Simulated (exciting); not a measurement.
# La (P6_3/mmc) in exciting: equation of state

Aim: energy against volume of La in PBEsol, for its equilibrium volume and stiffness.

All numbers are computed with exciting sodium; they aren't measurements. Logs are shortened: lines on timing, memory, paths and dates and some standing lists are left out, and cuts for length are marked.

## (1) The crystal as given

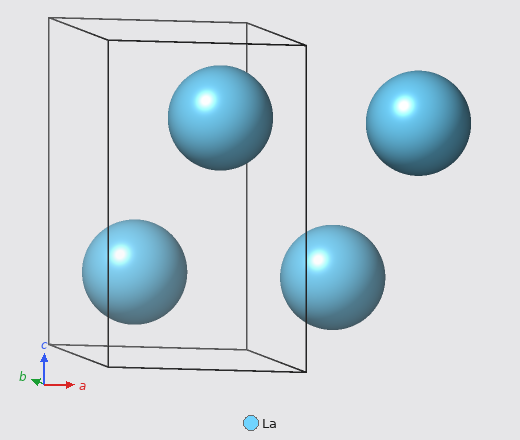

The structure, seen slightly off an axis (lanthanum blue).

This isn't the form of La at room conditions, which is double hcp.

## (2) Equation of state, PBEsol, 34.74 Å³/atom (volume scaled by 0.94)

The input, input.xml:

```xml
<input>
  <title>La</title>
  <structure speciespath="./" tshift="false">
    <crystal scale="1">
      <basevect>6.941810478633 0.000000000000 0.000000000000</basevect>
      <basevect>-3.470905239222 6.011784222664 0.000000000000</basevect>
      <basevect>0.000000000000 0.000000000000 11.236477228022</basevect>
    </crystal>
    <species speciesfile="La.xml" rmt="2.3">
      <atom coord="0.666666666700 0.333333333300 0.750000000000"/>
      <atom coord="0.333333333300 0.666666666700 0.250000000000"/>
    </species>
  </structure>
  <groundstate do="fromscratch" ngridk="8 8 5" rgkmax="9.5" gmaxvr="14" lmaxapw="10" lmaxmat="10" lmaxvr="8" xctype="GGA_PBE_SOL" stype="Fermi Dirac" swidth="0.00183747" nempty="22" ValenceRelativity="iora*" epsengy="1e-05" epspot="1e-05" maxscl="60" outputlevel="normal"/>
</input>
```

Potentials or basis: all-electron LAPW+lo, shipped species files, valence relativity iora*.

Command:

```console
$ OMP_NUM_THREADS=1 exciting_smp
```

INFO.OUT:

```text
================================================================================
EXCITING SODIUM started
[... 10 lines left out ...]

 Lattice vectors (cartesian) :
      6.9418104786      0.0000000000      0.0000000000
     -3.4709052392      6.0117842227      0.0000000000
      0.0000000000      0.0000000000     11.2364772280

 Reciprocal lattice vectors (cartesian) :
      0.9051219889      0.5225724240     -0.0000000000
      0.0000000000      1.0451448479      0.0000000000
      0.0000000000     -0.0000000000      0.5591775055

 Unit cell volume                           :     468.9281591759
 Brillouin zone volume                      :       0.5289727405

 Species :    1 (La)
     parameters loaded from                 :    La.xml
     name                                   :    lanthanum
     nuclear charge                         :     -57.00000000
     electronic charge                      :      57.00000000
     atomic mass                            :  253209.23640000
     muffin-tin radius                      :       2.30000000
     # of radial points in muffin-tin       :     450

     atomic positions (lattice) :
       1 :   0.66666667  0.33333333  0.75000000
       2 :   0.33333333  0.66666667  0.25000000

 Total number of atoms per unit cell        :       2

 Spin treatment                             :    spin-unpolarised

 Number of Bravais lattice symmetries       :      24
 Number of crystal symmetries               :      12

 k-point grid                               :       8    8    5
 Total number of k-points                   :      40
 k-point set is reduced with crystal symmetries

 R^MT_min * |G+k|_max (rgkmax)              :       9.50000000
 Species with R^MT_min                      :       1 (La)
 Maximum |G+k| for APW functions            :       4.13043478
 Maximum |G| for potential and density      :      14.00000000

 G-vector grid sizes                        :      32    32    54
 Total number of G-vectors                  :   21771

 Maximum angular momentum used for
     APW functions                          :      10
     computing H and O matrix elements      :      10
     potential and density                  :       8
     inner part of muffin-tin               :       2

 Total nuclear charge                       :    -114.00000000
 Total electronic charge                    :     114.00000000
 Total core charge                          :      92.00000000
 Total valence charge                       :      22.00000000

 Number of empty states                     :      22
 Total number of valence states             :      34

 Maximum Hamiltonian size                   :     600
 Maximum number of plane-waves              :     574
 Total number of local-orbitals             :      26

 Exchange-correlation type                  :      22
     PBEsol, Phys. Rev. Lett. 100, 136406 (2008)
     Generalised gradient approximation (GGA)

 Smearing scheme                            :    Fermi-Dirac
 Smearing width                             :       0.00183747

 Using multisecant Broyden potential mixing
[... 16 lines left out ...]
+ SCF iteration number :    1                                                  +
++++++++++++++++++++++++++++++++++++++++++++++++++++++++++++++++++++++++++++++++
 Total energy                               :    -16986.89719634
 _______________________________________________________________
 Fermi energy                               :         0.36204009
 Kinetic energy                             :     18179.90428379
 Coulomb energy                             :    -34765.15329003
 Exchange energy                            :      -394.57087188
 Correlation energy                         :        -7.07731822

 DOS at Fermi energy (states/Ha/cell)       :       121.68334593

 Electron charges :
     core                                   :        92.00000000
     core leakage                           :         0.00663203
     valence                                :        22.00000000
     interstitial                           :         7.49293761
     charge in muffin-tin spheres :
                  atom     1    La          :        53.25353120
                  atom     2    La          :        53.25353120
     total charge in muffin-tins            :       106.50706239
     total charge                           :       114.00000000

++++++++++++++++++++++++++++++++++++++++++++++++++++++++++++++++++++++++++++++++
+ SCF iteration number :    2                                                  +
++++++++++++++++++++++++++++++++++++++++++++++++++++++++++++++++++++++++++++++++
 Total energy                               :    -16988.44358064
 _______________________________________________________________
 Fermi energy                               :         0.36459042
 Kinetic energy                             :     18178.96399742
 Coulomb energy                             :    -34765.72439700
 Exchange energy                            :      -394.60549301
 Correlation energy                         :        -7.07768805

 DOS at Fermi energy (states/Ha/cell)       :       122.34833820

 Electron charges :
     core                                   :        92.00000000
     core leakage                           :         0.00658991
     valence                                :        22.00000000
     interstitial                           :         7.46225239
     charge in muffin-tin spheres :
                  atom     1    La          :        53.26887381
                  atom     2    La          :        53.26887381
     total charge in muffin-tins            :       106.53774761
     total charge                           :       114.00000000

 RMS change in effective potential (target) :  0.519419E-01  ( 0.100000E-04)
 Absolute change in total energy   (target) :   1.54638      ( 0.100000E-04)
 Charge distance                   (target) :  0.563275E-03  ( 0.100000E-04)

++++++++++++++++++++++++++++++++++++++++++++++++++++++++++++++++++++++++++++++++
+ SCF iteration number :    3                                                  +
++++++++++++++++++++++++++++++++++++++++++++++++++++++++++++++++++++++++++++++++
 Total energy                               :    -16989.12787255
 _______________________________________________________________
 Fermi energy                               :         0.36692871
 Kinetic energy                             :     18178.54860692
 Coulomb energy                             :    -34765.97488605
 Exchange energy                            :      -394.62370433
 Correlation energy                         :        -7.07788909

 DOS at Fermi energy (states/Ha/cell)       :       122.66501806

 Electron charges :
     core                                   :        92.00000000
     core leakage                           :         0.00656868
     valence                                :        22.00000000
     interstitial                           :         7.44344715
     charge in muffin-tin spheres :
                  atom     1    La          :        53.27827642
                  atom     2    La          :        53.27827642
     total charge in muffin-tins            :       106.55655285
     total charge                           :       114.00000000
[... 240 lines left out ...]
 DOS at Fermi energy (states/Ha/cell)       :       122.46217306

 Electron charges :
     core                                   :        92.00000000
     core leakage                           :         0.00655523
     valence                                :        22.00000000
     interstitial                           :         7.42338251
     charge in muffin-tin spheres :
                  atom     1    La          :        53.28830875
                  atom     2    La          :        53.28830875
     total charge in muffin-tins            :       106.57661749
     total charge                           :       114.00000000

 RMS change in effective potential (target) :  0.531138E-08  ( 0.100000E-04)
 Absolute change in total energy   (target) :  0.192435E-05  ( 0.100000E-04)
 Charge distance                   (target) :  0.990462E-08  ( 0.100000E-04)

++++++++++++++++++++++++++++++++++++++++++++++++++++++++++++++++++++++++++++++++
+ SCF iteration number :   13                                                  +
++++++++++++++++++++++++++++++++++++++++++++++++++++++++++++++++++++++++++++++++
 Total energy                               :    -16988.78638659
 _______________________________________________________________
 Fermi energy                               :         0.37442187
 Kinetic energy                             :     18178.85012778
 Coulomb energy                             :    -34765.92527256
 Exchange energy                            :      -394.63324703
 Correlation energy                         :        -7.07799478

 DOS at Fermi energy (states/Ha/cell)       :       122.46219266

 Electron charges :
     core                                   :        92.00000000
     core leakage                           :         0.00655523
     valence                                :        22.00000000
     interstitial                           :         7.42338248
     charge in muffin-tin spheres :
                  atom     1    La          :        53.28830876
                  atom     2    La          :        53.28830876
     total charge in muffin-tins            :       106.57661752
     total charge                           :       114.00000000

 RMS change in effective potential (target) :  0.481389E-08  ( 0.100000E-04)
 Absolute change in total energy   (target) :  0.167505E-05  ( 0.100000E-04)
 Charge distance                   (target) :  0.228249E-08  ( 0.100000E-04)

++++++++++++++++++++++++++++++++++++++++++++++++++++++++++++++++++++++++++++++++
| Convergency criteria checked for the last 2 iterations                       +
| Convergence targets achieved. Performing final SCF iteration                 +
++++++++++++++++++++++++++++++++++++++++++++++++++++++++++++++++++++++++++++++++
 Total energy                               :    -16988.78638423
 _______________________________________________________________
 Fermi energy                               :         0.37442187
 Kinetic energy                             :     18178.85012882
 Coulomb energy                             :    -34765.92527130
 Exchange energy                            :      -394.63324698
 Correlation energy                         :        -7.07799478

 DOS at Fermi energy (states/Ha/cell)       :       122.46218444

 Electron charges :
     core                                   :        92.00000000
     core leakage                           :         0.00655523
     valence                                :        22.00000000
     interstitial                           :         7.42338250
     charge in muffin-tin spheres :
                  atom     1    La          :        53.28830875
                  atom     2    La          :        53.28830875
     total charge in muffin-tins            :       106.57661750
     total charge                           :       114.00000000

++++++++++++++++++++++++++++++++++++++++++++++++++++++++++++++++++++++++++++++++
[... 7 lines left out ...]

--------------------------------------------------------------------------------
- CAUTION! Warnings have been written in file WARNING.OUT !                    -
--------------------------------------------------------------------------------
================================================================================
| EXCITING SODIUM stopped                                                      =
================================================================================
```

Run time: 2 min. Hardware: 1 thread of Intel Xeon 6975P-C (Granite Rapids), shared host; peak memory 0.16 GiB.

Results:

* Free energy: -462288.4644 eV
* Band gap on the k mesh: none (metal or under the smearing width)
* All electrons inside the program's atomic spheres: La 53.29 (radii La 2.3 bohr)

Caveat: the log's total energy holds no entropy term; the free energy is that total less TS from the occupations.

## (3) Equation of state, PBEsol, 35.48 Å³/atom (volume scaled by 0.96)

input.xml, as its differences from that of step 2:

```diff
@@ -4,5 +4,5 @@
     <crystal scale="1">
-      <basevect>6.941810478633 0.000000000000 0.000000000000</basevect>
-      <basevect>-3.470905239222 6.011784222664 0.000000000000</basevect>
-      <basevect>0.000000000000 0.000000000000 11.236477228022</basevect>
+      <basevect>6.990698078603 0.000000000000 0.000000000000</basevect>
+      <basevect>-3.495349039207 6.054122126184 0.000000000000</basevect>
+      <basevect>0.000000000000 0.000000000000 11.315609956600</basevect>
     </crystal>
```

Potentials or basis: all-electron LAPW+lo, shipped species files, valence relativity iora*.

Command:

```console
$ OMP_NUM_THREADS=1 exciting_smp
```

Run time: 2.5 min. Hardware: 1 thread of Intel Xeon 6975P-C (Granite Rapids), shared host; peak memory 0.16 GiB.

The run converged. Its results:

| Property | Result |
| --- | --- |
| Free energy | -462288.4621 eV |
| Band gap on the k mesh | none (metal or under the smearing width) |
| All electrons inside the program's atomic spheres | La 53.28 (radii La 2.3 bohr) |

Caveat: the log's total energy holds no entropy term; the free energy is that total less TS from the occupations.

## (4) Equation of state, PBEsol, 36.22 Å³/atom (volume scaled by 0.98)

input.xml, as its differences from that of step 3:

```diff
@@ -4,5 +4,5 @@
     <crystal scale="1">
-      <basevect>6.990698078603 0.000000000000 0.000000000000</basevect>
-      <basevect>-3.495349039207 6.054122126184 0.000000000000</basevect>
-      <basevect>0.000000000000 0.000000000000 11.315609956600</basevect>
+      <basevect>7.038911312987 0.000000000000 0.000000000000</basevect>
+      <basevect>-3.519455656493 6.095876012112 0.000000000000</basevect>
+      <basevect>0.000000000000 0.000000000000 11.393651112094</basevect>
     </crystal>
```

Command:

```console
$ OMP_NUM_THREADS=1 exciting_smp
```

It took 2.9 min on 1 thread of Intel Xeon 6975P-C (Granite Rapids), shared host; peak memory 0.16 GiB.

Results (log left out):

| Property | Result |
| --- | --- |
| Free energy | -462288.4561 eV |
| Band gap on the k mesh | none (metal or under the smearing width) |
| All electrons inside the program's atomic spheres | La 53.27 (radii La 2.3 bohr) |

Caveat: the log's total energy holds no entropy term; the free energy is that total less TS from the occupations.

## (5) Equation of state, PBEsol, 36.96 Å³/atom

input.xml, as its differences from that of step 4:

```diff
@@ -4,5 +4,5 @@
     <crystal scale="1">
-      <basevect>7.038911312987 0.000000000000 0.000000000000</basevect>
-      <basevect>-3.519455656493 6.095876012112 0.000000000000</basevect>
-      <basevect>0.000000000000 0.000000000000 11.393651112094</basevect>
+      <basevect>7.086472967347 0.000000000000 0.000000000000</basevect>
+      <basevect>-3.543236483673 6.137065612970 0.000000000000</basevect>
+      <basevect>0.000000000000 0.000000000000 11.470637576478</basevect>
     </crystal>
```

Command:

```console
$ OMP_NUM_THREADS=1 exciting_smp
```

Wall time 2.4 min (1 thread of Intel Xeon 6975P-C (Granite Rapids), shared host); peak memory 0.16 GiB.

It converged, with:

```
Free energy                                       : -462288.4470 eV
Band gap on the k mesh                            : none (metal or under the smearing width)
All electrons inside the program's atomic spheres : La 53.27 (radii La 2.3 bohr)
```

Caveat: the log's total energy holds no entropy term; the free energy is that total less TS from the occupations.

## (6) Equation of state, PBEsol, 37.70 Å³/atom (volume scaled by 1.02)

input.xml, as its differences from that of step 5:

```diff
@@ -4,5 +4,5 @@
     <crystal scale="1">
-      <basevect>7.086472967347 0.000000000000 0.000000000000</basevect>
-      <basevect>-3.543236483673 6.137065612970 0.000000000000</basevect>
-      <basevect>0.000000000000 0.000000000000 11.470637576478</basevect>
+      <basevect>7.133404619709 0.000000000000 0.000000000000</basevect>
+      <basevect>-3.566702309760 6.177709616069 0.000000000000</basevect>
+      <basevect>0.000000000000 0.000000000000 11.546604277560</basevect>
     </crystal>
```

Potentials or basis: all-electron LAPW+lo, shipped species files, valence relativity iora*.

Command:

```console
$ OMP_NUM_THREADS=1 exciting_smp
```

Run time: 2.5 min. Hardware: 1 thread of Intel Xeon 6975P-C (Granite Rapids), shared host; peak memory 0.16 GiB.

It converged, with:

| Item | Value |
| --- | --- |
| Free energy | -462288.4322 eV |
| Band gap on the k mesh | none (metal or under the smearing width) |
| All electrons inside the program's atomic spheres | La 53.26 (radii La 2.3 bohr) |

Caveat: the log's total energy holds no entropy term; the free energy is that total less TS from the occupations.

## (7) Equation of state, PBEsol, 39.18 Å³/atom (volume scaled by 1.06)

input.xml, as its differences from that of step 6:

```diff
@@ -4,5 +4,5 @@
     <crystal scale="1">
-      <basevect>7.133404619709 0.000000000000 0.000000000000</basevect>
-      <basevect>-3.566702309760 6.177709616069 0.000000000000</basevect>
-      <basevect>0.000000000000 0.000000000000 11.546604277560</basevect>
+      <basevect>7.225458703287 0.000000000000 0.000000000000</basevect>
+      <basevect>-3.612729351549 6.257430791000 0.000000000000</basevect>
+      <basevect>0.000000000000 0.000000000000 11.695609154330</basevect>
     </crystal>
```

Command:

```console
$ OMP_NUM_THREADS=1 exciting_smp
```

Run time: 3.2 min. Hardware: 1 thread of Intel Xeon 6975P-C (Granite Rapids), shared host; peak memory 0.17 GiB.

It converged, with:

```
Free energy                                       : -462288.3905 eV
Band gap on the k mesh                            : none (metal or under the smearing width)
All electrons inside the program's atomic spheres : La 53.25 (radii La 2.3 bohr)
```

Caveat: the log's total energy holds no entropy term; the free energy is that total less TS from the occupations.

## (8) Equation of state, PBEsol

Potentials or basis: all-electron LAPW+lo, shipped species files, valence relativity iora*.

No new run: the results of the series are fitted here.

What came out:

* Equilibrium volume: outside the volumes run

Energy against volume, from the lowest point:
```
volume (Å³/atom)  energy (meV/atom)
          34.744               0.00
          35.483               1.18
          36.222               4.15
          36.962               8.71
          37.701              16.10
          39.179              36.97
```

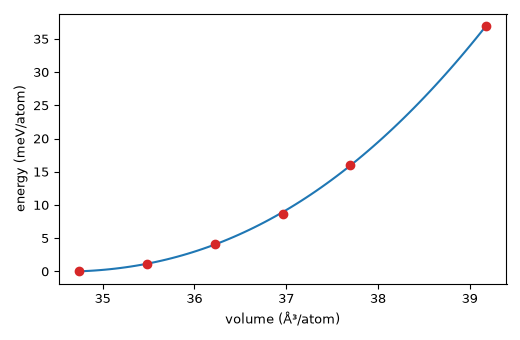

The points and the Birch-Murnaghan fit.

Caveat: the minimum lies outside the volumes run.
